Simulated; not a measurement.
Take the following structure.

```
CELL_PARAMETERS angstrom
6.13700 0.00000 0.00000
0.00000 3.54320 0.00000
0.00000 0.00000 5.03880
ATOMIC_POSITIONS crystal
Pt 0.00000 0.00000 0.00000
S 0.31704 0.00000 0.25000
S 0.16667 0.50000 0.75000
Pt 0.50000 0.50000 0.00000
S 0.81704 0.50000 0.25000
S 0.66667 0.00000 0.75000
```

> Work out the structure from the coordinates.

Formula: PtS$_{2}$. It is base-centred monoclinic, space group Cm (No. 8). With Z = 2, the cell contains 2 Pt, 4 S. The neighbours of Pt are six S in a distorted octahedral arrangement at 2.32 to 2.45 Å. S is linked to three Pt in a trigonal pyramidal arrangement at 2.32 to 2.45 Å. The bonds build PtS2 layers parallel to (001).

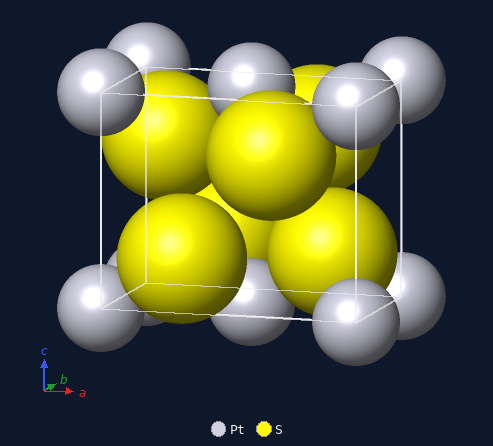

The image is a space-filling drawing of a crystal, viewed slightly off an axis. The lines enclose the conventional unit cell; boundary atoms appear with their images. Colours: platinum light grey, sulfur yellow.

Provenance: a structure as deposited in the Crystallography Open Database. The cell was then strained or its atoms displaced on purpose. It was run through an electronic-structure code as a DFT input.

At this level of theory the run's own cell isn't at rest (force components up to 1.0 eV/Å), so its distances can differ from those at equilibrium, the more so the softer the solid.

Cost: the PBE single point behind this (3 atoms in its input) needed 13 s (wall time) on one thread of Intel Xeon 6975P-C (Granite Rapids), with a peak memory of 0.62 GiB. The command was `dft run input.yaml --threads 1 --pin off --max-ram 2560MiB --backend cpu --events-out ev --progress --plain --runs-dir out`. The host was shared with other jobs. The program was a development build.
